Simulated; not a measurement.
# Run report: NbN, geometry relaxation (part 3 of 3)

NbN (slab, 24 atoms in the cell); DFT PBE+D3(BJ), scalar-relativistic, plane waves, PAW, no spin polarisation; cutoff 420 eV, 4×4×1 k-mesh, Gaussian smearing of 0.1 eV. The structure derives from an entry of the Crystallography Open Database. The input holds or restrains some coordinates. It belongs to a series of runs on one base structure; here: clean slab, lower planes held.

Geometry of the input (Å; fractional positions):
```
6.2012  0.0000  0.0000
-3.1006  5.3704  0.0000
0.0000  0.0000  22.3290
Nb 0.1667  0.3333  0.3583
Nb 0.1667  0.8333  0.3583
Nb 0.6667  0.3333  0.3583
Nb 0.6667  0.8333  0.3583
N  0.3333  0.1667  0.4150
N  0.3333  0.6667  0.4150
N  0.8333  0.1667  0.4150
N  0.8333  0.6667  0.4150
Nb 0.5000  0.5000  0.4717
Nb 0.5000  0.0000  0.4717
Nb -0.0000  0.5000  0.4717
Nb 0.0000  0.0000  0.4717
N  0.6667  0.3333  0.5283
N  0.6667  0.8333  0.5283
N  0.1667  0.3333  0.5283
N  0.1667  0.8333  0.5283
Nb 0.8333  0.6667  0.5850
Nb 0.8333  0.1667  0.5850
Nb 0.3333  0.6667  0.5850
Nb 0.3333  0.1667  0.5850
N  -0.0000  0.5000  0.6417
N  0.0000  0.0000  0.6417
N  0.5000  0.5000  0.6417
N  0.5000  0.0000  0.6417
```

## Output, continued
```
  k-point 2: bands = ["-52.7908", "-52.7908", "-52.7407", "-52.7407", "-52.6961", "-52.6961", "-52.6500", "-52.6500", "-51.9894", "-51.9894", "-51.9477", "-51.9477", "-29.3184", "-29.3184", "-29.2396", "-29.2396", "-29.1336", "-29.1336", "-29.0850", "-29.0850", "-28.9925", "-28.9925", "-28.9452", "-28.9452", "-28.9171", "-28.9171", "-28.8519", "-28.8519", "-28.7361", "-28.7361", "-28.7277", "-28.7277", "-28.7144", "-28.7144", "-28.5975", "-28.5975", "-28.2435", "-28.2435", "-28.1757", "-28.1757", "-28.1441", "-28.1441", "-28.0415", "-28.0415", "-27.9848", "-27.9848", "-27.7765", "-27.7765", "-12.8405", "-12.8405", "-12.5528", "-12.5528", "-12.3539", "-12.3539", "-12.2157", "-12.2157", "-10.7696", "-10.7696", "-10.5308", "-10.5308", "-3.9849", "-3.9849", "-3.9110", "-3.9110", "-3.3176", "-3.3176", "-3.2963", "-3.2963", "-2.8926", "-2.8926", "-2.8157", "-2.8157", "-2.7310", "-2.7310", "-2.6452", "-2.6452", "-2.4819", "-2.4819", "-2.1951", "-2.1951", "-2.1616", "-2.1616", "-1.6531", "-1.6531", "-1.6185", "-1.6185", "-1.1772", "-1.1772", "-0.2160", "-0.2160", "0.1068", "0.1068", "0.4036", "0.4036", "0.5426", "0.5426", "1.3057", "1.3057", "1.8750", "1.8750", "2.3772", "2.3772", "2.4062", "2.4062", "3.2282", "3.2282", "3.4638", "3.4638", "3.6757", "3.6757", "3.9827", "3.9827", "4.1684", "4.1684", "4.3920", "4.3920", "4.4215", "4.4215", "4.4250", "4.4250", "5.1161", "5.1161", "5.1223", "5.1223", "5.2362", "5.2362", "5.3541", "5.3541", "5.6952", "5.6952", "5.8955", "5.8955"]
  k-point 3: bands = ["-52.8011", "-52.7658", "-52.7658", "-52.7303", "-52.7055", "-52.6731", "-52.6731", "-52.6404", "-51.9980", "-51.9686", "-51.9686", "-51.9390", "-29.3297", "-29.2423", "-29.2423", "-29.2351", "-29.1551", "-29.1551", "-29.1523", "-29.1009", "-28.9978", "-28.9978", "-28.9924", "-28.9548", "-28.8696", "-28.8552", "-28.8228", "-28.8228", "-28.7317", "-28.7279", "-28.7279", "-28.7233", "-28.7150", "-28.6847", "-28.6847", "-28.5970", "-28.2544", "-28.1809", "-28.1802", "-28.1802", "-28.1494", "-28.1494", "-28.1376", "-28.0608", "-27.9616", "-27.8526", "-27.8526", "-27.7726", "-12.9386", "-12.6484", "-12.6484", "-12.5418", "-12.3555", "-12.3177", "-12.3177", "-12.1544", "-10.8037", "-10.6665", "-10.6665", "-10.4681", "-4.0271", "-3.9169", "-3.8680", "-3.8680", "-3.4184", "-3.4184", "-3.3481", "-3.3187", "-2.9859", "-2.9535", "-2.9535", "-2.7366", "-2.6960", "-2.6101", "-2.6101", "-2.5458", "-2.2859", "-2.2483", "-2.2019", "-2.1759", "-2.1759", "-1.9399", "-1.9399", "-1.7794", "-1.5347", "-1.5347", "-1.5031", "-1.4398", "-0.1963", "0.1358", "0.1358", "0.1958", "0.1958", "0.2664", "0.5713", "0.6140", "1.4092", "1.4092", "1.6115", "1.9543", "2.1398", "2.4123", "2.4123", "2.9240", "3.0403", "3.3586", "3.3586", "3.4110", "3.5558", "3.6498", "3.6498", "3.9024", "4.2335", "4.2934", "4.3942", "4.5898", "4.5898", "4.7175", "4.7175", "4.7775", "4.8693", "4.9345", "5.0316", "5.0571", "5.1899", "5.1899", "5.4030", "5.4541", "5.4541", "5.5774", "5.6831", "5.6831"]
--- Relaxed structure (5 steps of the walk, 5 accepted, 0 SCFs on fresh bases) ---
  F+E_penalty+E_count = -59257.24169292 eV   max|allowed force component| = 3.759e-3 eV/Å
  atoms:
    - { symbol: Nb, position: [0.16666666666666666, 0.33333333333333337, 0.3582779543] }
    - { symbol: Nb, position: [0.16666666666666674, 0.8333333333333334, 0.3582779543] }
    - { symbol: Nb, position: [0.6666666666666665, 0.33333333333333337, 0.3582779543] }
    - { symbol: Nb, position: [0.6666666666666667, 0.8333333333333334, 0.3582779543] }
    - { symbol: N, position: [0.33333333333333337, 0.16666666666666663, 0.4149667726] }
    - { symbol: N, position: [0.3333333333333334, 0.6666666666666665, 0.4149667726] }
    - { symbol: N, position: [0.8333333333333334, 0.16666666666666666, 0.4149667726] }
    - { symbol: N, position: [0.8333333333333333, 0.6666666666666666, 0.4149667726] }
    - { symbol: Nb, position: [0.5, 0.5, 0.4716555909] }
    - { symbol: Nb, position: [0.49999999999999994, -4.0389678347315804e-28, 0.4716555909] }
    - { symbol: Nb, position: [5.551115123125783e-17, 0.49999999999999994, 0.4716555909] }
    - { symbol: Nb, position: [0.0, 0.0, 0.4716555909] }
    - { symbol: N, position: [0.6666666666666665, 0.33333333333333337, 0.5278744087152] }
    - { symbol: N, position: [0.6666666666666667, 0.8333333333333334, 0.5278744087152] }
    - { symbol: N, position: [0.16666666666666666, 0.33333333333333337, 0.5278744087152] }
    - { symbol: N, position: [0.16666666666666674, 0.8333333333333334, 0.5278744087152] }
    - { symbol: Nb, position: [0.8333333333333333, 0.6666666666666666, 0.5910507813032098] }
    - { symbol: Nb, position: [0.8333333333333334, 0.16666666666666666, 0.5910507813032098] }
    - { symbol: Nb, position: [0.3333333333333334, 0.6666666666666665, 0.5910507813032098] }
    - { symbol: Nb, position: [0.33333333333333337, 0.16666666666666663, 0.5910507813032098] }
    - { symbol: N, position: [5.551115123125783e-17, 0.49999999999999994, 0.6317146453524853] }
    - { symbol: N, position: [-3.8496088278781396e-18, -7.69921765570667e-19, 0.6317146453524853] }
    - { symbol: N, position: [0.5, 0.5, 0.6317146453524853] }
    - { symbol: N, position: [0.49999999999999994, -7.69921766202991e-19, 0.6317146453524853] }
```

## Trajectory as extended XYZ (Å, eV, eV/Å), 4 of the 5 frames kept, from step=1 to step=5
```
24
Lattice="6.2012 0.0000 0.0000 -3.1006 5.3704 0.0000 0.0000 0.0000 22.3290" Properties=species:S:1:pos:R:3:forces:R:3 step=1 energy=-59253.73286
Nb    0.0000    1.7901    8.0000    0.0000   0.0000   0.5723
Nb   -1.5503    4.4753    8.0000    0.0000   0.0000   0.5723
Nb    3.1006    1.7901    8.0000    0.0000   0.0000   0.5723
Nb    1.5503    4.4753    8.0000    0.0000   0.0000   0.5723
N     1.5503    0.8951    9.2658    0.0000   0.0000  -1.2110
N     0.0000    3.5802    9.2658    0.0000   0.0000  -1.2110
N     4.6509    0.8951    9.2658    0.0000   0.0000  -1.2110
N     3.1006    3.5802    9.2658    0.0000   0.0000  -1.2110
Nb    1.5503    2.6852   10.5316    0.0000   0.0000   0.4490
Nb    3.1006    0.0000   10.5316    0.0000   0.0000   0.4490
Nb   -1.5503    2.6852   10.5316    0.0000   0.0000   0.4490
Nb    0.0000    0.0000   10.5316    0.0000   0.0000   0.4490
N     3.1006    1.7901   11.7974    0.0000   0.0000  -0.6107
N     1.5503    4.4753   11.7974    0.0000   0.0000  -0.6107
N     0.0000    1.7901   11.7974    0.0000   0.0000  -0.6107
N    -1.5503    4.4753   11.7974    0.0000   0.0000  -0.6107
Nb    3.1006    3.5802   13.0632    0.0000   0.0000   5.0482
Nb    4.6509    0.8951   13.0632    0.0000   0.0000   5.0482
Nb    0.0000    3.5802   13.0632    0.0000   0.0000   5.0482
Nb    1.5503    0.8951   13.0632    0.0000   0.0000   5.0482
N    -1.5503    2.6852   14.3290    0.0000   0.0000  -4.2472
N     0.0000    0.0000   14.3290    0.0000   0.0000  -4.2472
N     1.5503    2.6852   14.3290    0.0000   0.0000  -4.2472
N     3.1006    0.0000   14.3290    0.0000   0.0000  -4.2472
24
Lattice="6.2012 0.0000 0.0000 -3.1006 5.3704 0.0000 0.0000 0.0000 22.3290" Properties=species:S:1:pos:R:3:forces:R:3 step=2 energy=-59257.15092
Nb    0.0000    1.7901    8.0000    0.0000   0.0000   0.7524
Nb   -1.5503    4.4753    8.0000    0.0000   0.0000   0.7524
Nb    3.1006    1.7901    8.0000    0.0000   0.0000   0.7524
Nb    1.5503    4.4753    8.0000    0.0000   0.0000   0.7524
N     1.5503    0.8951    9.2658    0.0000   0.0000  -1.1241
N     0.0000    3.5802    9.2658    0.0000   0.0000  -1.1241
N     4.6509    0.8951    9.2658    0.0000   0.0000  -1.1241
N     3.1006    3.5802    9.2658    0.0000   0.0000  -1.1241
Nb    1.5503    2.6852   10.5316    0.0000   0.0000   0.6532
Nb    3.1006    0.0000   10.5316    0.0000   0.0000   0.6532
Nb   -1.5503    2.6852   10.5316    0.0000   0.0000   0.6532
Nb    0.0000    0.0000   10.5316    0.0000   0.0000   0.6532
N     3.1006    1.7901   11.8256    0.0000   0.0000  -0.5140
N     1.5503    4.4753   11.8256    0.0000   0.0000  -0.5140
N     0.0000    1.7901   11.8256    0.0000   0.0000  -0.5140
N    -1.5503    4.4753   11.8256    0.0000   0.0000  -0.5140
Nb    3.1006    3.5802   13.1853    0.0000   0.0000   0.7896
Nb    4.6509    0.8951   13.1853    0.0000   0.0000   0.7896
Nb    0.0000    3.5802   13.1853    0.0000   0.0000   0.7896
Nb    1.5503    0.8951   13.1853    0.0000   0.0000   0.7896
N    -1.5503    2.6852   14.1343    0.0000   0.0000  -0.5558
N     0.0000    0.0000   14.1343    0.0000   0.0000  -0.5558
N     1.5503    2.6852   14.1343    0.0000   0.0000  -0.5558
N     3.1006    0.0000   14.1343    0.0000   0.0000  -0.5558
24
Lattice="6.2012 0.0000 0.0000 -3.1006 5.3704 0.0000 0.0000 0.0000 22.3290" Properties=species:S:1:pos:R:3:forces:R:3 step=4 energy=-59257.24075
Nb    0.0000    1.7901    8.0000    0.0000   0.0000   0.8666
Nb   -1.5503    4.4753    8.0000    0.0000   0.0000   0.8666
Nb    3.1006    1.7901    8.0000    0.0000   0.0000   0.8666
Nb    1.5503    4.4753    8.0000    0.0000   0.0000   0.8666
N     1.5503    0.8951    9.2658    0.0000   0.0000  -1.1507
N     0.0000    3.5802    9.2658    0.0000   0.0000  -1.1507
N     4.6509    0.8951    9.2658    0.0000   0.0000  -1.1507
N     3.1006    3.5802    9.2658    0.0000   0.0000  -1.1507
Nb    1.5503    2.6852   10.5316    0.0000   0.0000   0.3463
Nb    3.1006    0.0000   10.5316    0.0000   0.0000   0.3463
Nb   -1.5503    2.6852   10.5316    0.0000   0.0000   0.3463
Nb    0.0000    0.0000   10.5316    0.0000   0.0000   0.3463
N     3.1006    1.7901   11.7906    0.0000   0.0000  -0.0078
N     1.5503    4.4753   11.7906    0.0000   0.0000  -0.0078
N     0.0000    1.7901   11.7906    0.0000   0.0000  -0.0078
N    -1.5503    4.4753   11.7906    0.0000   0.0000  -0.0078
Nb    3.1006    3.5802   13.2056    0.0000   0.0000  -0.0510
Nb    4.6509    0.8951   13.2056    0.0000   0.0000  -0.0510
Nb    0.0000    3.5802   13.2056    0.0000   0.0000  -0.0510
Nb    1.5503    0.8951   13.2056    0.0000   0.0000  -0.0510
N    -1.5503    2.6852   14.1130    0.0000   0.0000  -0.0038
N     0.0000    0.0000   14.1130    0.0000   0.0000  -0.0038
N     1.5503    2.6852   14.1130    0.0000   0.0000  -0.0038
N     3.1006    0.0000   14.1130    0.0000   0.0000  -0.0038
24
Lattice="6.2012 0.0000 0.0000 -3.1006 5.3704 0.0000 0.0000 0.0000 22.3290" Properties=species:S:1:pos:R:3:forces:R:3 step=5 energy=-59257.24169
Nb    0.0000    1.7901    8.0000    0.0000   0.0000   0.8480
Nb   -1.5503    4.4753    8.0000    0.0000   0.0000   0.8480
Nb    3.1006    1.7901    8.0000    0.0000   0.0000   0.8480
Nb    1.5503    4.4753    8.0000    0.0000   0.0000   0.8480
N     1.5503    0.8951    9.2658    0.0000   0.0000  -1.1549
N     0.0000    3.5802    9.2658    0.0000   0.0000  -1.1549
N     4.6509    0.8951    9.2658    0.0000   0.0000  -1.1549
N     3.1006    3.5802    9.2658    0.0000   0.0000  -1.1549
Nb    1.5503    2.6852   10.5316    0.0000   0.0000   0.3072
Nb    3.1006    0.0000   10.5316    0.0000   0.0000   0.3072
Nb   -1.5503    2.6852   10.5316    0.0000   0.0000   0.3072
Nb    0.0000    0.0000   10.5316    0.0000   0.0000   0.3072
N     3.1006    1.7901   11.7869    0.0000   0.0000   0.0007
N     1.5503    4.4753   11.7869    0.0000   0.0000   0.0007
N     0.0000    1.7901   11.7869    0.0000   0.0000   0.0007
N    -1.5503    4.4753   11.7869    0.0000   0.0000   0.0007
Nb    3.1006    3.5802   13.1976    0.0000   0.0000  -0.0038
Nb    4.6509    0.8951   13.1976    0.0000   0.0000  -0.0038
Nb    0.0000    3.5802   13.1976    0.0000   0.0000  -0.0038
Nb    1.5503    0.8951   13.1976    0.0000   0.0000  -0.0038
N    -1.5503    2.6852   14.1056    0.0000   0.0000   0.0028
N     0.0000    0.0000   14.1056    0.0000   0.0000   0.0028
N     1.5503    2.6852   14.1056    0.0000   0.0000   0.0028
N     3.1006    0.0000   14.1056    0.0000   0.0000   0.0028
```

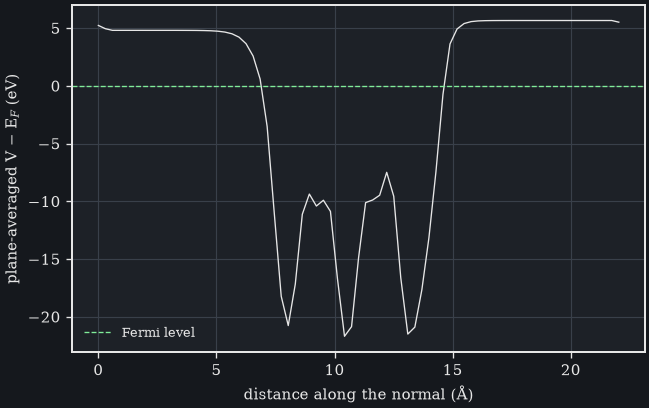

Figure 1. Plane average of the electrostatic potential energy of an electron across the cell, from the Fermi level. The vacuum level lies 5.66 eV above the Fermi level on the upper side and 4.81 eV on the lower.

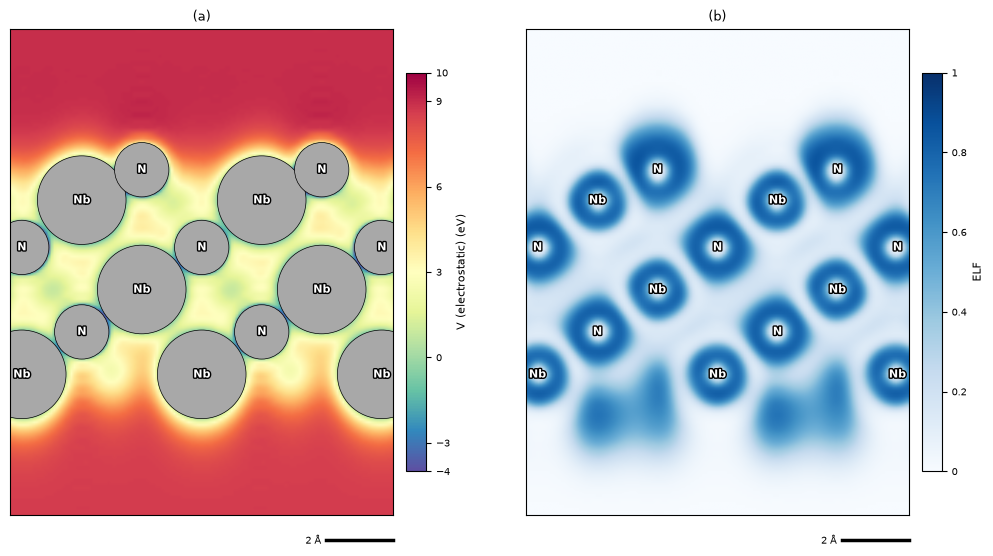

Figure 2. (a) electrostatic potential (local pseudopotential plus Hartree) felt by an electron; (b) ELF on the (110) plane of the calculation cell, a cut from vacuum to vacuum. Grey discs, where drawn, cover atomic cores. The section cuts through Nb and N sites. Nb–N (2.01 Å): the ELF peaks at about 0.80 in the valence shell of N, 0.6 Å from its nucleus, and drops to about 0.30 between the two atoms; a polar contact without a shared pair, in a metal. Nb–N (2.19 Å): the ELF peaks at about 0.80 in the valence shell of N, 0.6 Å from its nucleus, and drops to about 0.20 between the two atoms; no shared pair; the contact is polar. Nb–N (2.28 Å): the ELF peaks at about 0.80 in the valence shell of N, 0.7 Å from its nucleus, and drops to about 0.15 between the two atoms; a polar contact without a shared pair, in a metal. The strong features right at Nb lie inside the PAW spheres (semicore, d or f shells) and say nothing about bonding. The fields are those of the smooth PAW valence density.

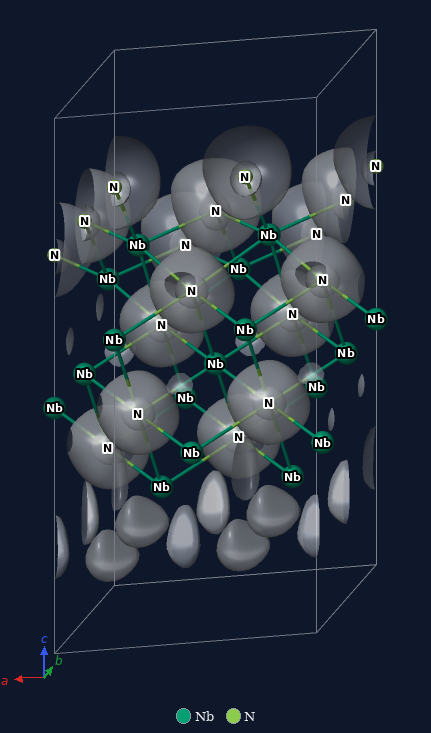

Figure 3. Isosurface of the ELF at 0.6 (grey), seen at an oblique angle. Only the valence region is drawn (cores and ρ < 0.01 e/Å³ removed). Sticks mark near contacts. Values along some short contacts: Nb–N (2.01 Å): the ELF peaks at about 0.80 in the valence shell of N, 0.6 Å from its nucleus, and drops to about 0.30 between the two atoms (a polar contact without a shared pair, in a metal). Nb–N (2.19 Å): the ELF is about 0.20 at the midpoint; no shared pair; the contact is polar.

## Results in brief

- outcome: converged under the restraints of the input
- electrons treated: 216
- free energy: −59257.2417 eV
- work function, top face: 5.66 eV
- work function, bottom face: 4.81 eV
- Fermi energy: 3.529 eV
- gap on the k-point mesh: none (metallic)
- final volume: 743.61 Å³
- work function (upper face): 5.66 eV
- largest force (length of the vector) at the end, held atoms and coordinates included: 1.155 eV/Å
- wall time: 18 s (CPU time 57 s)
- peak memory: 1.8 GiB

## Remarks

The program warns: the exchange-correlation potential is rough where the density is thin.
